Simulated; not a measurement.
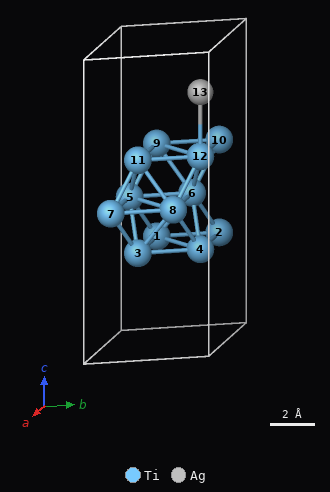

The starting structure (ball-and-stick view of the cell of the calculation, with the vacuum cut short, seen slightly off an axis; atoms are numbered from 1 in the order of the input). An atom can appear more than once, as a periodic image.

## Ti12Ag: geometry relaxation (part 1 of 3)

The run: geometry relaxation of Ti12Ag (slab, 13 atoms in the cell). Method and program: DFT r2SCAN, scalar-relativistic, plane waves, PAW, no spin polarisation.

The structure derives from an entry of the Crystallography Open Database. The input holds or restrains some coordinates. Forces given for the steps count only the free coordinates. It belongs to a series of runs on one base structure; here: Ag put at a top Ti site. Figures and captions count atoms from 1; the log counts them from 0 in places.

What the program printed
```
Engine: dft, x86_64-unknown-linux-gnu
Pseudopotentials: kind: paw
Pseudopotential: Ti, paw, valence charge 12, recommended cutoff 500 eV (meta_gga), Ti.paw
Pseudopotential: Ag, paw, valence charge 19, recommended cutoff 500 eV (meta_gga), Ag.paw
Functional definition: r2SCAN
  parameter k0 = 0.174
  parameter k1 = 0.065
  parameter a1 = 4.9479
  exchange = r2scan_x(k0 = k0, k1 = k1, a1 = a1)
  correlation = r2scan_c
Crystal: 13 atoms, lattice volume = 705.700 Å³
Basis set: ecut = 500 eV, 18015 PW (Γ), exchange–correlation on 180×180×720 points (64 copies of the dense FFT grid, shifted against one another)
Bands: 98, of which v1, the nominal top of the filled ones, is band 82 counted from 1 (81 counted from 0)
Symmetry: 6 space group operations
Space group: P3m1 (ITA 156), of the structure as read, at distance tolerance 8.9e-5 Å
k-points: 7 of 36 (time reversal used)
Non-local potential: Ti, projectors of the file, l = 0: 3, l = 1: 2, l = 2: 3, l = 3: 1
Non-local potential: Ag, projectors of the file, l = 0: 3, l = 1: 2, l = 2: 2, l = 3: 1
PAW form: soft (Blöchl's): semilocal exchange-correlation on the pseudo side does not see the compensation charge
PAW frozen core: Ti, regenerated for the run's functional (the file was generated under x = pbe(κ = 0.804, μ = 0.2195149727645171), c = pbe(β = 0.06672455060314922))
PAW frozen core: Ag, regenerated for the run's functional (the file was generated under x = pbe(κ = 0.804, μ = 0.2195149727645171), c = pbe(β = 0.06672455060314922))
PAW one-centre angular grid: Ti, 590 points (default); XC on 160 Gauss nodes
PAW one-centre angular grid: Ag, 590 points (default); XC on 160 Gauss nodes
Initial density: superposition of atomic densities (neutral atoms: chi_scale 0, normalization atom), corrected by the library's trained network
Initial wavefunctions: pseudopotential atomic-orbital guess
Functional: x = r2scan, c = r2scan; τ floored in thin density (d = 2e-4 eV/Å³)
SCF iter   1: F=—  HF=-37646.900909 eV  |F-HF|=—  |Δ(HF+E_count)|=         —  Δρ=9.18e-3  dr2=1.83e0  dr2_τ=9.71e-2  ethr=1.77e-3  p=0.119 e·Å  D=3.05e-2 V/Å  ΔV_dip=-0.72 eV  dr2_dipole=1.95e-1  V_vac-E_F(+/−)=3.29/4.01 eV  ⟨swp⟩=9.9  Hψ=2909  notcnv=0
efield: sawtooth ramp at fractional position 0.9979 (placed from the atoms, in the widest stretch of the axis that holds none; the zero of the levels goes with the place), width 0.0400; the density the first Hamiltonian is built on has a dipole p = 0.119 e·Å; the dipole correction subtracts the counter field D = 3.05e-2 V/Å, which shifts the + side's vacuum level by -0.72 eV against the − side's; the planar-averaged density in the ramp window peaks in size at 7.8e-5 e/Å³
preconditioner: auto → LDOS  [metal: Δε(μ)=0.026 eV  Ē_g=2.785 eV  σ=0.100 eV  W_gap=0.15  n_scr=94 (ndim 8)  ℏωp=10.7 eV  f_vac=0.581  D(μ)=23.38/eV (n_scr^D=162)  β→1.0]
SCF iter   2: F=—  HF=-37647.149562 eV  |F-HF|=—  |Δ(HF+E_count)|=   2.49e-1  Δρ=6.76e-3  dr2=3.61e-1  dr2_τ=3.15e-2  ethr=1.12e-3  p=0.099 e·Å  D=2.55e-2 V/Å  ΔV_dip=-0.60 eV  dr2_dipole=2.39e-2  V_vac-E_F(+/−)=3.88/4.48 eV  ⟨swp⟩=5.1  Hψ=1677  notcnv=0  defer=34
SCF iter   3: F=—  HF=-37647.103118 eV  |F-HF|=—  |Δ(HF+E_count)|=   4.64e-2  Δρ=1.60e-3  dr2=5.20e-2  dr2_τ=9.11e-4  ethr=2.21e-4  p=0.122 e·Å  D=3.13e-2 V/Å  ΔV_dip=-0.74 eV  dr2_dipole=9.30e-4  V_vac-E_F(+/−)=3.71/4.45 eV  ⟨swp⟩=3.1  Hψ=1395  notcnv=0  defer=29
SCF iter   4: F=—  HF=-37647.101572 eV  |F-HF|=—  |Δ(HF+E_count)|=   1.55e-3  Δρ=5.40e-4  dr2=7.63e-3  dr2_τ=8.36e-5  ethr=3.19e-5  p=0.142 e·Å  D=3.63e-2 V/Å  ΔV_dip=-0.86 eV  dr2_dipole=1.45e-4  V_vac-E_F(+/−)=3.72/4.58 eV  ⟨swp⟩=2.0  Hψ=970  notcnv=0  defer=29
SCF iter   5: F=—  HF=-37647.102212 eV  |F-HF|=—  |Δ(HF+E_count)|=   6.41e-4  Δρ=5.60e-4  dr2=3.52e-3  dr2_τ=1.78e-4  ethr=4.68e-6  p=0.152 e·Å  D=3.90e-2 V/Å  ΔV_dip=-0.92 eV  dr2_dipole=3.51e-6  V_vac-E_F(+/−)=3.74/4.66 eV  ⟨swp⟩=2.4  Hψ=1149  notcnv=0  defer=29
SCF iter   6: F=—  HF=-37647.101927 eV  |F-HF|=—  |Δ(HF+E_count)|=   2.85e-4  Δρ=1.16e-4  dr2=2.29e-4  dr2_τ=5.28e-6  ethr=2.16e-6  p=0.157 e·Å  D=4.03e-2 V/Å  ΔV_dip=-0.95 eV  dr2_dipole=3.24e-5  V_vac-E_F(+/−)=3.73/4.68 eV  ⟨swp⟩=2.0  Hψ=1141  notcnv=0  defer=29
SCF iter   7: F=—  HF=-37647.102108 eV  |F-HF|=—  |Δ(HF+E_count)|=   1.81e-4  Δρ=8.55e-5  dr2=1.51e-4  dr2_τ=2.77e-6  ethr=1.41e-7  p=0.162 e·Å  D=4.15e-2 V/Å  ΔV_dip=-0.98 eV  dr2_dipole=8.54e-6  V_vac-E_F(+/−)=3.73/4.71 eV  ⟨swp⟩=3.3  Hψ=1356  notcnv=0  defer=29
SCF iter   8: F=—  HF=-37647.102115 eV  |F-HF|=—  |Δ(HF+E_count)|=   7.19e-6  Δρ=4.24e-5  dr2=5.76e-5  dr2_τ=4.68e-7  ethr=9.24e-8  p=0.164 e·Å  D=4.20e-2 V/Å  ΔV_dip=-0.99 eV  dr2_dipole=8.22e-6  V_vac-E_F(+/−)=3.73/4.72 eV  ⟨swp⟩=2.0  Hψ=856  notcnv=0  defer=29
SCF iter   9: F=-37647.102112 eV  HF=-37647.102117 eV  |F-HF|=5.33e-6  |Δ(HF+E_count)|=   1.72e-6  Δρ=1.66e-5  dr2=6.52e-6  dr2_τ=7.57e-8  ethr=1.38e-8  p=0.164 e·Å  D=4.22e-2 V/Å  ΔV_dip=-1.00 eV  dr2_dipole=3.21e-7  V_vac-E_F(+/−)=3.73/4.73 eV  ⟨swp⟩=39.3  Hψ=7279  notcnv=0
SCF 1 converged in 9 iterations: F = -37647.102112 eV  dr2 = 6.52e-6
  greatest PAW one-centre occupation: 1.002 electrons in one spin orbital (limit 2), on the Ag atom at site 12 (counted from 0), in its partial waves of l = 1
relax step   1: F+E_penalty+E_count = -37647.10211173 eV  Δ(F+E_penalty+E_count) = +0.000e0 eV  max|allowed force component| = 1.358e0 eV/Å  Δτ_max = 0.0000 Å  (9 SCF iters, dr2 threshold 2.25e-5 eV, accepted)
Initial density: handed on by an earlier stage of this run
Initial wavefunctions: those handed on with the density
iter 1 solved again at ethr=3.89e-4 eV; its pass at ethr=3.10e-3 eV (dr2=6.34e-1 eV) is discarded
SCF iter   1: F=—  HF=-37646.375993 eV  |F-HF|=—  |Δ(HF+E_count)|=         —  Δρ=5.27e-3  dr2=5.51e-1  dr2_τ=6.47e0  ethr=3.89e-4  p=0.164 e·Å  D=4.22e-2 V/Å  ΔV_dip=-1.00 eV  dr2_dipole=4.40e-2  V_vac-E_F(+/−)=3.72/4.71 eV  ⟨swp⟩=1.4  Hψ=2562  notcnv=0  defer=20
efield: sawtooth ramp at fractional position 0.9979 (handed on by an earlier solve), width 0.0400; the density the first Hamiltonian is built on has a dipole p = 0.164 e·Å; the dipole correction subtracts the counter field D = 4.22e-2 V/Å, which shifts the + side's vacuum level by -1.00 eV against the − side's; the planar-averaged density in the ramp window peaks in size at 1.8e-6 e/Å³
preconditioner: auto → LDOS  [metal: Δε(μ)=0.030 eV  Ē_g=2.649 eV  σ=0.100 eV  W_gap=0.17  n_scr=94 (ndim 8)  ℏωp=10.7 eV  f_vac=0.578  D(μ)=23.97/eV (n_scr^D=180)  β→1.0]
SCF iter   2: F=—  HF=-37647.445900 eV  |F-HF|=—  |Δ(HF+E_count)|=    1.07e0  Δρ=4.86e-3  dr2=4.26e-1  dr2_τ=1.26e-2  ethr=3.38e-4  p=0.215 e·Å  D=5.52e-2 V/Å  ΔV_dip=-1.30 eV  dr2_dipole=6.47e-2  V_vac-E_F(+/−)=3.43/4.73 eV  ⟨swp⟩=3.9  Hψ=1586  notcnv=0  defer=20
SCF iter   3: F=—  HF=-37647.392063 eV  |F-HF|=—  |Δ(HF+E_count)|=   5.38e-2  Δρ=1.70e-3  dr2=7.65e-2  dr2_τ=8.39e-4  ethr=2.61e-4  p=0.179 e·Å  D=4.60e-2 V/Å  ΔV_dip=-1.09 eV  dr2_dipole=2.72e-2  V_vac-E_F(+/−)=3.65/4.73 eV  ⟨swp⟩=2.1  Hψ=1048  notcnv=0  defer=28
SCF iter   4: F=—  HF=-37647.391296 eV  |F-HF|=—  |Δ(HF+E_count)|=   7.67e-4  Δρ=7.01e-4  dr2=1.69e-2  dr2_τ=1.54e-4  ethr=4.70e-5  p=0.169 e·Å  D=4.33e-2 V/Å  ΔV_dip=-1.02 eV  dr2_dipole=5.87e-3  V_vac-E_F(+/−)=3.71/4.73 eV  ⟨swp⟩=2.0  Hψ=737  notcnv=0  defer=28
SCF iter   5: F=—  HF=-37647.391446 eV  |F-HF|=—  |Δ(HF+E_count)|=   1.50e-4  Δρ=4.03e-4  dr2=1.33e-3  dr2_τ=7.61e-5  ethr=1.04e-5  p=0.159 e·Å  D=4.09e-2 V/Å  ΔV_dip=-0.97 eV  dr2_dipole=1.52e-5  V_vac-E_F(+/−)=3.76/4.72 eV  ⟨swp⟩=2.1  Hψ=1146  notcnv=0  defer=28
SCF iter   6: F=—  HF=-37647.391204 eV  |F-HF|=—  |Δ(HF+E_count)|=   2.43e-4  Δρ=9.71e-5  dr2=2.23e-4  dr2_τ=4.20e-6  ethr=8.13e-7  p=0.161 e·Å  D=4.12e-2 V/Å  ΔV_dip=-0.97 eV  dr2_dipole=2.68e-5  V_vac-E_F(+/−)=3.75/4.72 eV  ⟨swp⟩=3.0  Hψ=1309  notcnv=0  defer=28
SCF iter   7: F=-37647.391202 eV  HF=-37647.391204 eV  |F-HF|=2.77e-6  |Δ(HF+E_count)|=   9.22e-7  Δρ=2.38e-5  dr2=1.04e-5  dr2_τ=3.07e-7  ethr=6.13e-8  p=0.161 e·Å  D=4.12e-2 V/Å  ΔV_dip=-0.97 eV  dr2_dipole=2.82e-7  V_vac-E_F(+/−)=3.75/4.72 eV  ⟨swp⟩=26.9  Hψ=6963  notcnv=0
SCF 2 converged in 7 iterations: F = -37647.391202 eV  dr2 = 1.04e-5
[... from here on the iterations of each SCF are left out, up to the last one ...]
  Residual-converged pass: ⟨swp⟩=1.0  Hψ=714  notcnv=0  max |occ|·‖R‖ = 7.0e-9 eV (tolerance 1.0e-8 eV)  dr2=1.04e-5  dr2_τ=3.07e-7  dr2_onsite=2.52e-7  max |Δocc| = 8.0e-10
relax step   2: F+E_penalty+E_count = -37647.39120166 eV  Δ(F+E_penalty+E_count) = -2.891e-1 eV  max|allowed force component| = 1.355e0 eV/Å  Δτ_max = 0.1947 Å  (7 SCF iters, dr2 threshold 1.00e-4 eV, accepted)
efield: sawtooth ramp at fractional position 0.9979 (handed on by an earlier solve), width 0.0400; the density the first Hamiltonian is built on has a dipole p = 0.161 e·Å; the dipole correction subtracts the counter field D = 4.12e-2 V/Å, which shifts the + side's vacuum level by -0.97 eV against the − side's; the planar-averaged density in the ramp window peaks in size at 2.4e-6 e/Å³
preconditioner: auto → LDOS  [metal: Δε(μ)=0.045 eV  Ē_g=2.679 eV  σ=0.100 eV  W_gap=0.25  n_scr=94 (ndim 8)  ℏωp=10.7 eV  f_vac=0.581  D(μ)=24.59/eV (n_scr^D=192)  β→1.0]
SCF 3 converged in 7 iterations: F = -37647.656108 eV  dr2 = 2.57e-6
relax step   3: F+E_penalty+E_count = -37647.65610758 eV  Δ(F+E_penalty+E_count) = -2.649e-1 eV  max|allowed force component| = 9.377e-1 eV/Å  Δτ_max = 0.1941 Å  (7 SCF iters, dr2 threshold 1.00e-4 eV, accepted)
efield: sawtooth ramp at fractional position 0.9979 (handed on by an earlier solve), width 0.0400; the density the first Hamiltonian is built on has a dipole p = 0.149 e·Å; the dipole correction subtracts the counter field D = 3.83e-2 V/Å, which shifts the + side's vacuum level by -0.91 eV against the − side's; the planar-averaged density in the ramp window peaks in size at 1.8e-6 e/Å³
preconditioner: auto → LDOS  [metal: Δε(μ)=0.031 eV  Ē_g=2.714 eV  σ=0.100 eV  W_gap=0.17  n_scr=94 (ndim 8)  ℏωp=10.7 eV  f_vac=0.584  D(μ)=24.35/eV (n_scr^D=192)  β→1.0]
SCF 4 converged in 7 iterations: F = -37647.800635 eV  dr2 = 1.42e-5
relax step   4: F+E_penalty+E_count = -37647.80063508 eV  Δ(F+E_penalty+E_count) = -1.445e-1 eV  max|allowed force component| = 4.974e-1 eV/Å  Δτ_max = 0.1949 Å  (7 SCF iters, dr2 threshold 1.00e-4 eV, accepted)
efield: sawtooth ramp at fractional position 0.9979 (handed on by an earlier solve), width 0.0400; the density the first Hamiltonian is built on has a dipole p = 0.136 e·Å; the dipole correction subtracts the counter field D = 3.48e-2 V/Å, which shifts the + side's vacuum level by -0.82 eV against the − side's; the planar-averaged density in the ramp window peaks in size at 1.2e-6 e/Å³
preconditioner: auto → LDOS  [metal: Δε(μ)=0.012 eV  Ē_g=2.761 eV  σ=0.100 eV  W_gap=0.07  n_scr=94 (ndim 8)  ℏωp=10.7 eV  f_vac=0.588  D(μ)=22.59/eV (n_scr^D=162)  β→1.0]
SCF 5 converged in 7 iterations: F = -37647.879230 eV  dr2 = 1.56e-5
  Residual-converged pass: ⟨swp⟩=1.0  Hψ=714  notcnv=0  max |occ|·‖R‖ = 7.1e-9 eV (tolerance 1.0e-8 eV)  dr2=1.56e-5  dr2_τ=6.17e-7  dr2_onsite=9.12e-7  max |Δocc| = 3.0e-11
relax step   5: F+E_penalty+E_count = -37647.87922987 eV  Δ(F+E_penalty+E_count) = -7.859e-2 eV  max|allowed force component| = 3.923e-1 eV/Å  Δτ_max = 0.1725 Å  (7 SCF iters, dr2 threshold 6.96e-5 eV, accepted)
efield: sawtooth ramp at fractional position 0.9979 (handed on by an earlier solve), width 0.0400; the density the first Hamiltonian is built on has a dipole p = 0.126 e·Å; the dipole correction subtracts the counter field D = 3.23e-2 V/Å, which shifts the + side's vacuum level by -0.76 eV against the − side's; the planar-averaged density in the ramp window peaks in size at 2.1e-6 e/Å³
preconditioner: auto → LDOS  [metal: Δε(μ)=0.063 eV  Ē_g=2.801 eV  σ=0.100 eV  W_gap=0.33  n_scr=94 (ndim 8)  ℏωp=10.7 eV  f_vac=0.588  D(μ)=24.75/eV (n_scr^D=192)  β→1.0]
SCF 6 converged in 7 iterations: F = -37647.885567 eV  dr2 = 2.15e-5
relax step   6: F+E_penalty+E_count = -37647.88556693 eV  Δ(F+E_penalty+E_count) = -6.337e-3 eV  max|allowed force component| = 1.187e-1 eV/Å  Δτ_max = 0.0925 Å  (7 SCF iters, dr2 threshold 4.33e-5 eV, accepted)
efield: sawtooth ramp at fractional position 0.9979 (handed on by an earlier solve), width 0.0400; the density the first Hamiltonian is built on has a dipole p = 0.116 e·Å; the dipole correction subtracts the counter field D = 2.97e-2 V/Å, which shifts the + side's vacuum level by -0.70 eV against the − side's; the planar-averaged density in the ramp window peaks in size at 1.1e-6 e/Å³
preconditioner: auto → LDOS  [metal: Δε(μ)=0.058 eV  Ē_g=2.834 eV  σ=0.100 eV  W_gap=0.30  n_scr=94 (ndim 8)  ℏωp=10.7 eV  f_vac=0.590  D(μ)=24.06/eV (n_scr^D=180)  β→1.0]
SCF 7 converged in 8 iterations: F = -37647.896678 eV  dr2 = 4.63e-7
relax step   7: F+E_penalty+E_count = -37647.89667847 eV  Δ(F+E_penalty+E_count) = -1.111e-2 eV  max|allowed force component| = 1.611e-2 eV/Å  Δτ_max = 0.0475 Å  (8 SCF iters, dr2 threshold 1.29e-6 eV, accepted)
efield: sawtooth ramp at fractional position 0.9979 (handed on by an earlier solve), width 0.0400; the density the first Hamiltonian is built on has a dipole p = 0.121 e·Å; the dipole correction subtracts the counter field D = 3.10e-2 V/Å, which shifts the + side's vacuum level by -0.73 eV against the − side's; the planar-averaged density in the ramp window peaks in size at 9.9e-7 e/Å³
preconditioner: auto → LDOS  [metal: Δε(μ)=0.060 eV  Ē_g=2.832 eV  σ=0.100 eV  W_gap=0.31  n_scr=94 (ndim 8)  ℏωp=10.7 eV  f_vac=0.589  D(μ)=24.34/eV (n_scr^D=192)  β→1.0]
SCF 8 converged in 3 iterations: F = -37647.896679 eV  dr2 = 7.26e-8
relax step   8: F+E_penalty+E_count = -37647.89667874 eV  Δ(F+E_penalty+E_count) = -2.680e-7 eV  max|allowed force component| = 1.617e-2 eV/Å  Δτ_max = 0.0000 Å  (3 SCF iters, accepted)
iter 1 solved again at ethr=4.38e-11 eV; its pass at ethr=3.10e-3 eV (dr2=7.15e-8 eV) is discarded
SCF iter   1: F=—  HF=-37647.896679 eV  |F-HF|=—  |Δ(HF+E_count)|=         —  Δρ=2.18e-6  dr2=7.25e-8  dr2_τ=2.66e-9  ethr=4.38e-11  p=0.121 e·Å  D=3.10e-2 V/Å  ΔV_dip=-0.73 eV  dr2_dipole=7.37e-9  V_vac-E_F(+/−)=3.94/4.68 eV  ⟨swp⟩=1.0  Hψ=1911  notcnv=0
efield: sawtooth ramp at fractional position 0.9979 (kept from the solve that this one continues, or follows in the run), width 0.0400; the density the first Hamiltonian is built on has a dipole p = 0.121 e·Å; the dipole correction subtracts the counter field D = 3.10e-2 V/Å, which shifts the + side's vacuum level by -0.73 eV against the − side's; the planar-averaged density in the ramp window peaks in size at 1.0e-6 e/Å³
SCF iter   2: F=-37647.896679 eV  HF=-37647.896679 eV  |F-HF|=6.75e-8  |Δ(HF+E_count)|=   1.15e-8  Δρ=2.17e-6  dr2=8.41e-8  dr2_τ=2.31e-9  ethr=4.38e-11  p=0.121 e·Å  D=3.10e-2 V/Å  ΔV_dip=-0.73 eV  dr2_dipole=5.86e-9  V_vac-E_F(+/−)=3.94/4.68 eV  ⟨swp⟩=12.3  Hψ=4492  notcnv=0
SCF 9 converged in 2 iterations: F = -37647.896679 eV  dr2 = 8.41e-8
```

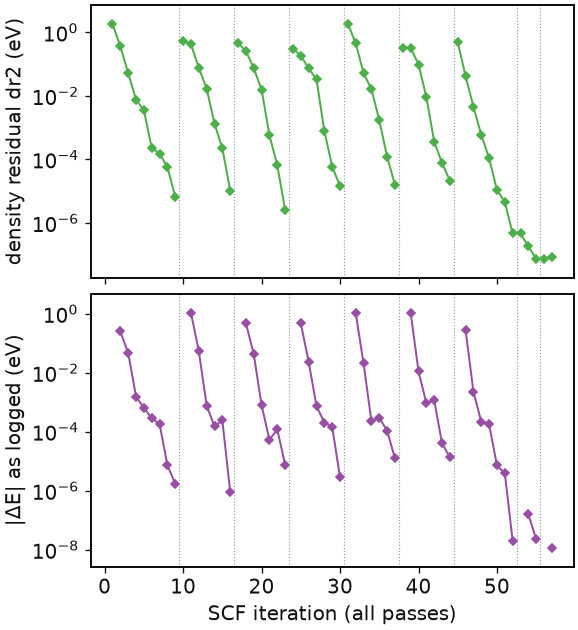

Convergence of the self-consistent field: density residual dr2 and size of the energy change against the SCF iteration. Dotted lines part the SCF passes that the log prints in full.

Run time: the r2SCAN relaxation behind this (13 atoms in its input) took 2.7 min (wall time) on 4 threads of Intel Xeon 6975P-C (Granite Rapids), with a peak memory of 3.4 GiB. The command was `dft run input.yaml --threads 4 --pin off --max-ram 10240MiB --backend cpu --events-out ev --progress --plain --runs-dir out`. The host was shared with other jobs. The program was a development build.
